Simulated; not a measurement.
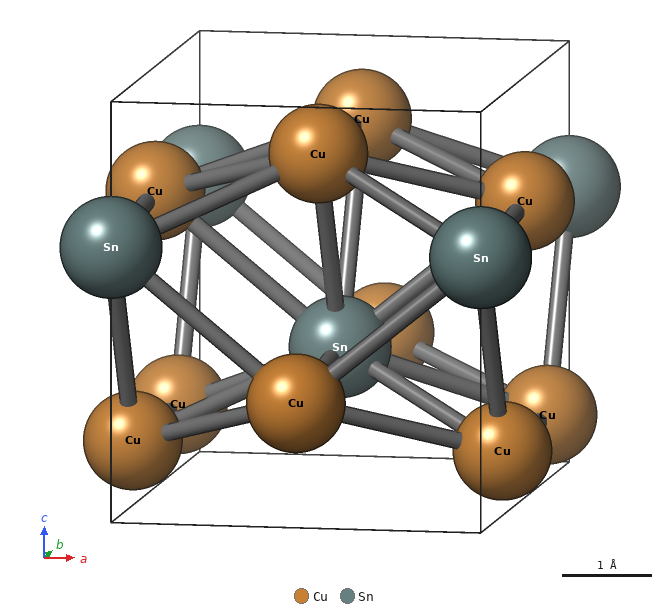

An orthographic ball-and-stick view of the structure, slightly off an axis. The wireframe shows the conventional unit cell. Cell: a = 4.24 Å, b = 5.44 Å, c = 4.80 Å, α = 90.00°, β = 90.00°, γ = 90.00°.

The model was built from a structure as deposited in the Crystallography Open Database. Earlier steps of the study may have refined or changed the cell and positions. It was run through an electronic-structure code as a DFT input.

> What can be read from this drawing?

The material is Cu3Sn. Space group Pmmn (No. 59), lattice primitive orthorhombic. With Z = 2, the cell contains 6 Cu, 2 Sn. Sn is coordinated by twelve Cu in an anticuboctahedral arrangement at about 2.7 Å. Cu takes two kinds of site: 2b with six Cu and four Sn (about 2.6 Å to Cu, 2.7 Å to Sn); 4e with seven Cu and four Sn (about 2.6 to 2.8 Å to Cu, 2.7 Å to Sn). The bonds build a three-dimensional framework.

Results below were computed with DFT PBEsol, scalar-relativistic, plane waves, PAW; the settings were cutoff 420 eV, an 8×8×8 sampling of the Brillouin zone, Gaussian smearing of 0.1 eV, no spin polarisation.

> Is the electronic structure metallic or gapped?

A metal: bands cross the Fermi level.

> Give the Bader charge of each element.

Cu -0.10 e; Sn +0.30 e.

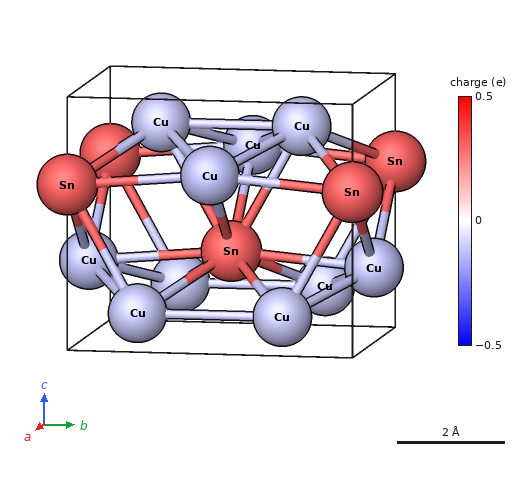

The atoms coloured by those charges. The run's cell of 8 atoms is drawn.

> Is the structure relaxed at this level of theory?

Yes. All forces vanish to within 0.01 eV/Å. The pressure is 0.0 GPa, close to zero.

Time and hardware: a run of the PBEsol single point behind this (8 atoms in its input) needed 3.4 min of wall time on 2 threads of Arm Neoverse V2, with a peak memory of 2 GiB. The command was `dft run input.yaml --threads 2 --pin off --max-ram 5120MiB --backend cpu --events-out ev --progress --plain --runs-dir out`. The host was shared, and the program was a development build.
